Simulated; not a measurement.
TiSi₂: several calculations on one system

**1. Relaxation**

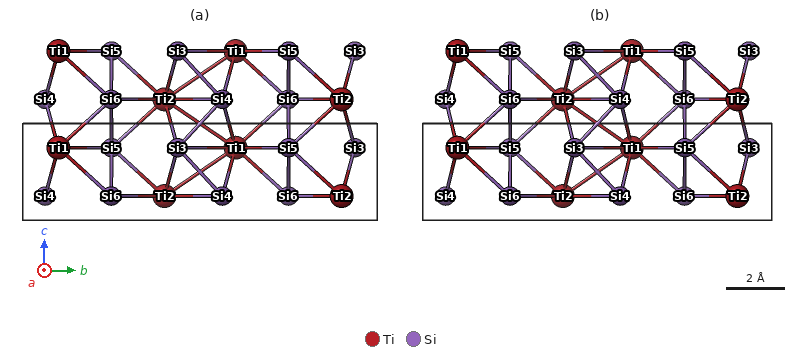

The structure of solid TiSi2 (set up in Cmcm) before (left) and after (right) a relaxation, at one scale.

The picture is a ball-and-stick view of the conventional cell (2 times the calculation's cell), repeated 1 × 1 × 2 with one cell outlined, seen along the a axis. Lengths and directions refer to the drawn axes.

Case: relaxed at 50 GPa.

Theory: DFT PBE, scalar-relativistic, plane waves, PAW. Settings: plane-wave cutoff 420 eV; k-point mesh 12 × 12 × 10; occupations gaussian; smearing width 0.1 eV; target pressure 50 GPa; no spin polarisation; cell and atoms relaxed; force threshold 0.008 eV/Å; at most 50 steps.

Summarise the run.

Answer. The largest moves relative to the cell, 0.029 Å, are those of Si3 and Si4. Si3 goes along −b. Largest moves by element: Si 0.029 Å, Ti 0.017 Å. Cell: a 3.323 → 3.328 Å (+0.1 %), b 12.312 → 12.130 Å (−1.5 %), c 3.359 → 3.360 Å (0.0 %). Volume −1.3 %. Near-neighbour distances that change, for instance: Ti1–Ti2 2.987 → 2.930 Å, Si3–Si4 2.287 → 2.311 Å, Ti1–Si3 2.609 → 2.597 Å, Ti1–Si4 2.407 → 2.399 Å. The space group stays Cmcm (No. 63). After 3 accepted moves (4 points after the start) the energy has risen by 42.0 meV per atom. With the target pressure of 50 GPa, the enthalpy E + pV changes by −5.0 meV per atom. The largest force component goes from 0.35 to 0.0071 eV/Å. The pressure goes from 47.03 to 50.01 GPa. At 1 point the geometry stayed and the basis and grid were re-selected for the new cell (energy shift of less than 0.05 meV per atom at most each time). Cost: 2.4 min on 1 thread of Intel(R) Xeon(R) Platinum 8375C CPU @ 2.90GHz (Ice Lake) (shared host), peak memory 0.7 GiB.

**2. Relaxation**

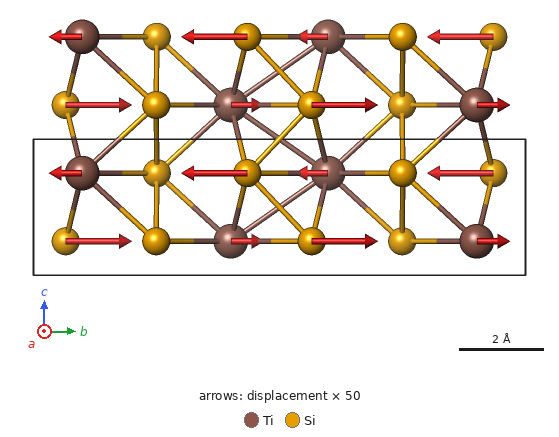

This is a relaxation of crystalline TiSi2 (set up in Cmcm). The starting structure is drawn; red arrows show the displacements (the part carried along by the change of the cell is left out), 50 times their true length.

The picture is a ball-and-stick view of the conventional cell (2 times the calculation's cell), repeated 1 × 1 × 2 with one cell outlined, seen along the a axis. Lengths and directions refer to the drawn axes.

Case: relaxed at 90 GPa.

All numbers below come from DFT PBE, scalar-relativistic, plane waves, PAW. Settings: plane-wave cutoff 420 eV; k-point mesh 12 × 12 × 12; occupations gaussian; smearing width 0.1 eV; target pressure 90 GPa; no spin polarisation; cell and atoms relaxed; force threshold 0.008 eV/Å; at most 50 steps.

### Which element moves most?

Silicon: up to 0.032 Å, against 0.016 Å for titanium.

### What did the optimiser do to the structure, and how much energy did it gain?

The largest moves relative to the cell, 0.032 Å, are those of Si atoms. Largest moves by element: Si 0.032 Å, Ti 0.016 Å. The drawn cell changes as follows: a 3.240 → 3.230 Å (−0.3 %), b 11.811 → 11.594 Å (−1.8 %), c 3.272 → 3.256 Å (−0.5 %); the volume changes by −2.6 %. Near-neighbour distances that change, for instance: Ti–Ti 2.853 → 2.787 Å, Si–Si 2.250 → 2.270 Å, Si–Ti 2.529 → 2.510 Å, Si–Ti 2.336 → 2.318 Å. The space group stays Cmcm (No. 63). The energy rises by 140 meV per atom in 4 accepted moves (5 points after the start). With the target pressure of 90 GPa, the enthalpy E + pV changes by −12.5 meV per atom. Largest force component: 0.42 eV/Å at the start, 0.0029 eV/Å at the end. The pressure goes from 79.93 to 90.00 GPa. The SCF was repeated once at an unchanged geometry on a basis and grid sized afresh for the cell, which shifted the energy by 0.1 meV per atom at most. Cost: 2.6 min on 1 thread of Intel(R) Xeon(R) Platinum 8375C CPU @ 2.90GHz (Ice Lake), with other jobs on the host, peak memory 0.74 GiB.

**3. Series**

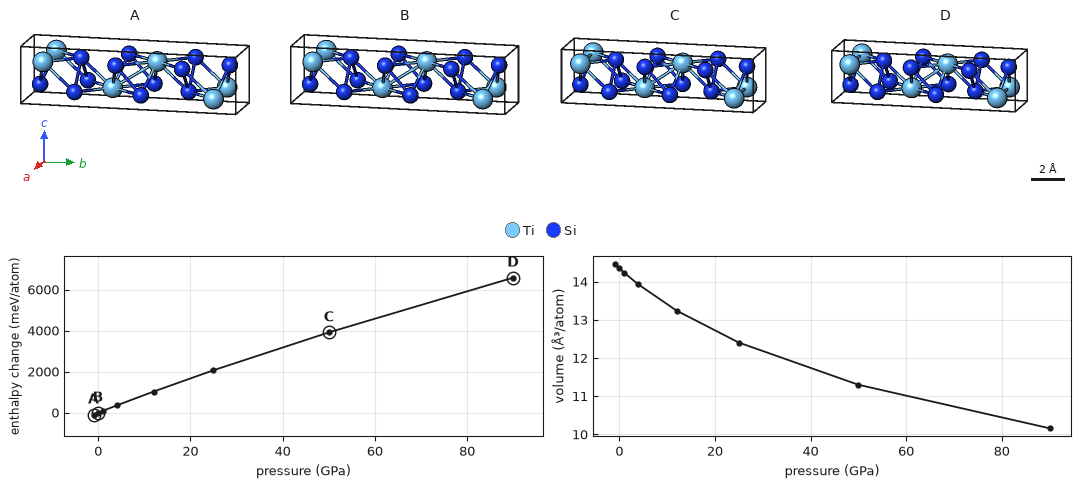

Members of a series of calculations on solid TiSi2 (set up in Cmcm), marked on the first curve. The picture is a ball-and-stick view of the conventional cell (2 times the calculation's cell), seen slightly off an axis. Lengths and directions refer to the drawn axes.

These are results of DFT PBE, scalar-relativistic, plane waves, PAW, not measurements. (plane-wave cutoff 420 eV; occupations gaussian; smearing width 0.1 eV; no spin polarisation) The k-mesh is chosen for each cell (10×10×10, 12×12×10, 12×12×12).

How does the crystal respond to pressure?

Answer. The structure is relaxed at several pressures. A (pressure −1.0 GPa): enthalpy change −89.9 meV/atom, volume 14.46 Å³ per atom. B (pressure 0.0 GPa): enthalpy change 0.0 meV/atom, volume 14.35 Å³ per atom. C (pressure 50.0 GPa): enthalpy change 3913 meV/atom, volume 11.30 Å³ per atom. D (pressure 90.0 GPa): enthalpy change 6582 meV/atom, volume 10.16 Å³ per atom. The rest compares A with D. The volume changes by −29.7 %, with a 3.556 → 3.230 Å (−9.2 %), b 13.615 → 11.594 Å (−14.8 %), c 3.586 → 3.256 Å (−9.2 %). Among the bonded contacts that change: Ti–Ti 3.337 → 2.787 Å, Ti–Ti 3.586 → 3.256 Å, Si–Ti 2.836 → 2.510 Å.
